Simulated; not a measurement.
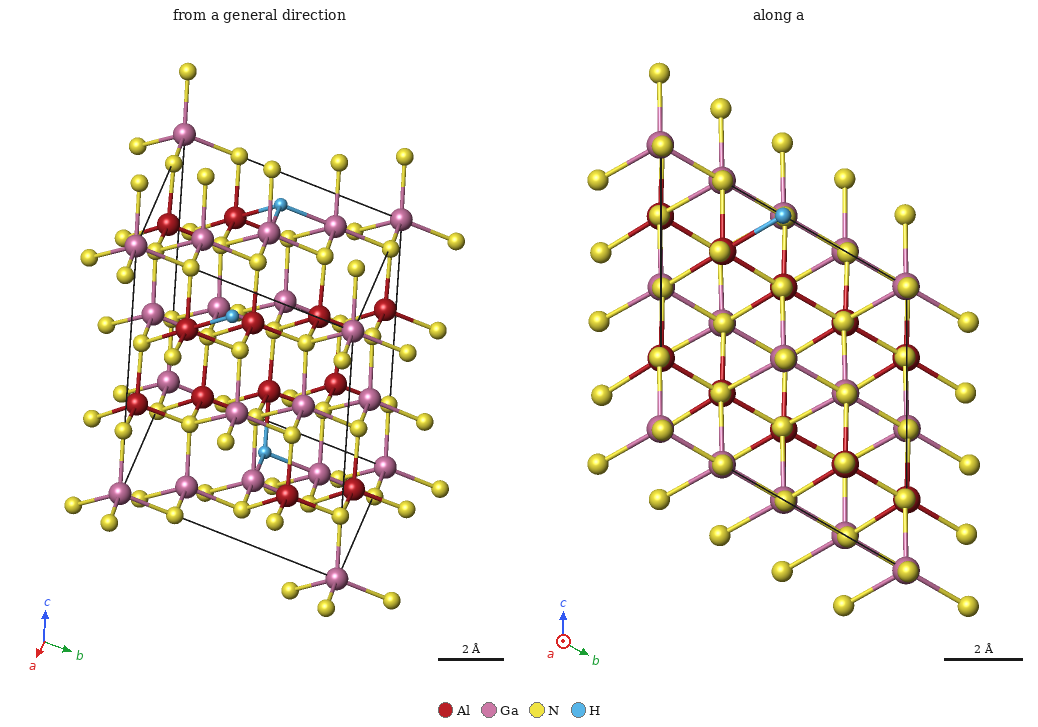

View from a general direction and along the a axis, drawn as a ball-and-stick model. The simulation cell is outlined; an atom on or near a face, edge or corner is repeated at each equivalent position. A few atoms beyond the faces are included.

The composition is Al$_{8}$Ga$_{8}$HN$_{16}$.

Question: What is N bonded to?

Answer: Each N has two Al and two Ga in a tetrahedral arrangement (about 1.9 Å to Al, 2.0 Å to Ga).

Question: Describe the connectivity.

Answer: The bonds build a three-dimensional framework.

The initial geometry was a structure listed in the Materials Project, repeated into a supercell with a point defect put in. The atoms were relaxed in a fixed cell with DFT PBE, scalar-relativistic, plane waves, PAW.

The PBE relaxation behind this (33 atoms in its input) needed 1.8 min on 4 threads of Intel Xeon at 2.7 GHz, with a peak memory of 1.4 GiB. The host was shared with other jobs. The program was a development build.
